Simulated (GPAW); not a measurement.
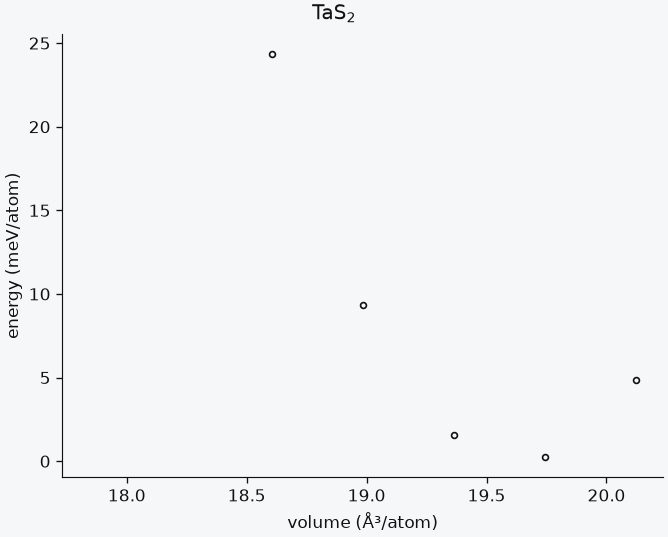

The plot gives the computed energy against volume for TaS₂, space group P-3m1 (No. 164).

Cell as given: a = 3.350 Å, b = 3.350 Å, c = 5.860 Å, α = 90.00°, β = 90.00°, γ = 120.00°; 3 atoms.

Method: PAW DFT in plane waves, on a grid or in atomic orbitals, no spin polarisation; energies at scaled volumes of the given cell, shape and fractions fixed, counted from the fit's minimum, third-order Birch-Murnaghan fit (GPAW 26.7.0). Level: PBEsol.

- k mesh: 9×9×5
- occupations: Fermi–Dirac
- smearing width: 0.05 eV
- potentials: PAW data sets made by gpaw setup for the functional
- wave cutoff: 600 eV
- program settings: basis pw

The points at volume 17.85 Å³/atom and 18.23 Å³/atom are left out of the plot. What values does the calculation give there?

```json
{"volume (Å³/atom)": "17.85", "energy (meV/atom)": "79.01"}
{"volume (Å³/atom)": "18.23", "energy (meV/atom)": "47.27"}
```

Caveats: the atomic fractions, and in a volume scan the shape, are frozen while scaling, which makes layered, chain and framework solids too stiff.

The PBEsol equation of state behind this (3 atoms in its input) took 4.5 min of wall time on one thread of Arm Neoverse V1. The host was shared with other jobs, which can slow a run.
